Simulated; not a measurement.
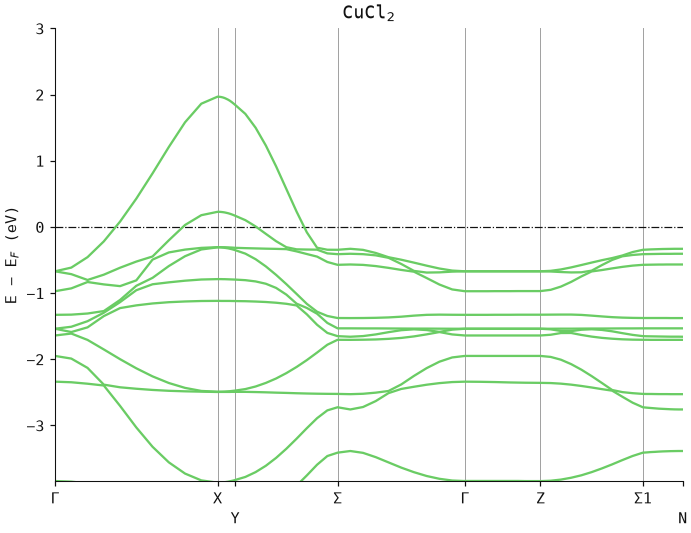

Band structure. Energies are counted from the Fermi level. The path runs straight from each named point to the next.

What lattice type does the k path imply?

Answer. A body-centred tetragonal lattice: the path Γ–X–Y–Σ–Γ–Z–Σ1–N runs through the special points of its Brillouin zone.

System: CuCl2, space group I4/mmm, 3 atoms in the primitive cell.

```xyz
3
Lattice="-2.2549 2.2549 6.8599 2.2549 -2.2549 6.8599 2.2549 2.2549 -6.8599" Properties=species:S:1:pos:R:3 pbc="T T T"
Cu    0.0000    0.0000    0.0000
Cl    2.2549    0.0000    0.0000
Cl    0.0000    2.2549    0.0000
```

PBEsol, all-electron LAPW, no spin polarisation, no spin-orbit coupling, 8×8×8 k mesh, Fermi-Dirac smearing of 0.05 eV.

Is there a gap at the Fermi level?

Answer. A metal: 2 bands cross the Fermi level along this path.

On which lines of the path do bands cross the Fermi level?

Answer. Bands cross the Fermi level on Γ–X and Y–Σ, and not on X–Y, Σ–Γ, Γ–Z, Z–Σ1 and Σ1–N.

An odd number of electrons without spin polarisation forces a metal; a magnetic or distorted state may lie lower. The run has no spin polarisation, though such a crystal can be magnetic. Semilocal functionals often make such compounds metallic where correlation or magnetic order opens a gap, which also shifts bond lengths. The k mesh is thin for a metal, so its Fermi level is uncertain. Most measured crystals of this composition in the Crystallography Open Database have another space group (No. 12). Bands are joined in order of energy, so crossings between the computed points show as kinks or gaps. In reduced coordinates of the cell that was run, X is (−0.5, 0.5, 0), Y is (−0.5, 0.5, −0.054), Σ is (−0.277, 0.277, −0.277), Z is (0.5, 0.5, −0.5), Σ1 is (0.277, 0.723, −0.723) and N is (0, 0.5, −0.5).

The PBEsol band structure behind this (3 atoms in its input) took 11 s on 2 threads of AMD EPYC 9R45 (Zen 5), with a peak memory of 0.7 GiB. Command: `dft run input.yaml --threads 2 --pin off --max-ram 8192MiB --backend cpu --events-out ev --progress --plain --runs-dir out`. The host was shared, and the program was a development build.
